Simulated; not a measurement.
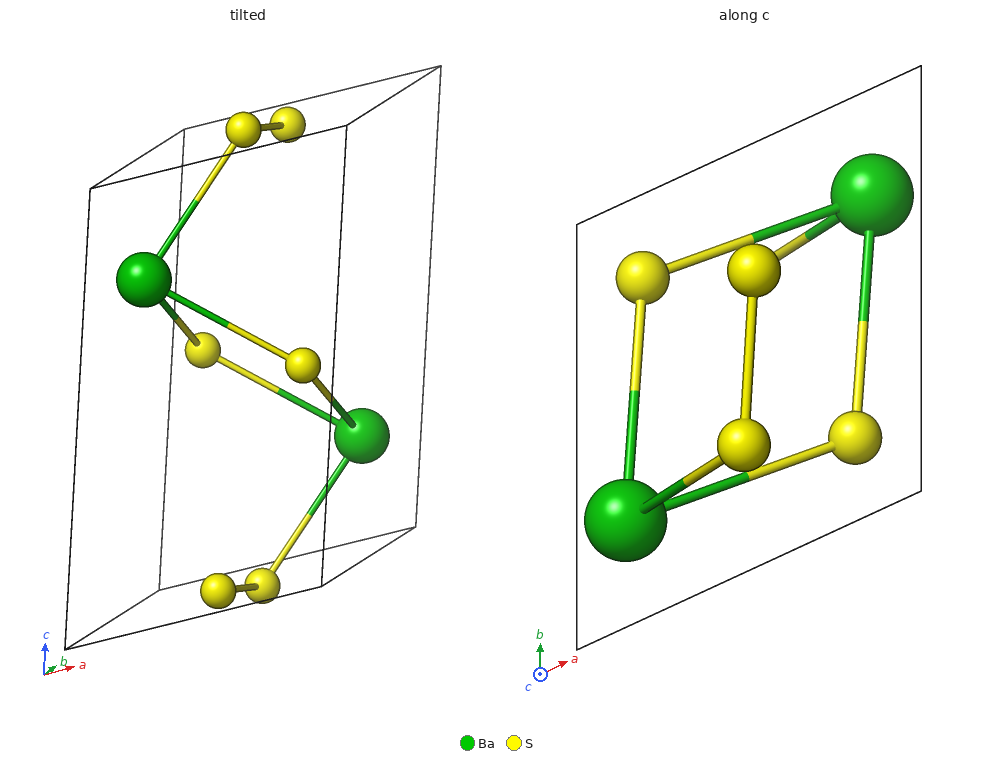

The figure gives a ball-and-stick picture of the atoms, viewed slightly off an axis and along the c axis. The frame is the conventional unit cell; atoms at its boundary are shown with their periodic copies.

BaS$_{2}$, space group P-1 (No. 2), a = 4.786 Å, b = 5.219 Å, c = 8.346 Å, α = 80.35°, β = 73.38°, γ = 63.65°. Origin of the cell: a structure based on an entry of the Crystallography Open Database. The cell was then strained or its atoms displaced on purpose. A calculation with the program used it as input.

This one geometry was computed with an electronic-structure code (DFT, plane waves, PAW) at three levels of theory: PBE, HSE06 and r2SCAN. It was relaxed with r2SCAN and then strained.

### How does the band gap change with the level of theory?

PBE: a gap of 1.62 eV, indirect; r2SCAN: a gap of 1.93 eV, indirect; HSE06: a gap of 2.71 eV, indirect.

### Collect the results in a table.

| level | cutoff (eV) | k-mesh of the run's cell | gap (eV) | pressure (GPa) |
| --- | --- | --- | --- | --- |
| PBE | 420 | 6×6×4 | 1.62 | 0.4 |
| HSE06 | 420 | 4×4×2 | 2.71 | -0.3 |
| r2SCAN | 500 | 6×6×4 | 1.93 | 0.0 |

Gaps are taken on the k-mesh, the band path or extra points of each run.

Wall time of the runs with 6 atoms in the input: PBE single point, 7.2 s; r2SCAN single point, 18 s; HSE06 single point, 1.7 min. They ran on 4 threads of Arm Neoverse V1. Each time covers all that its run computed. The hosts were shared, and the program was a development build.
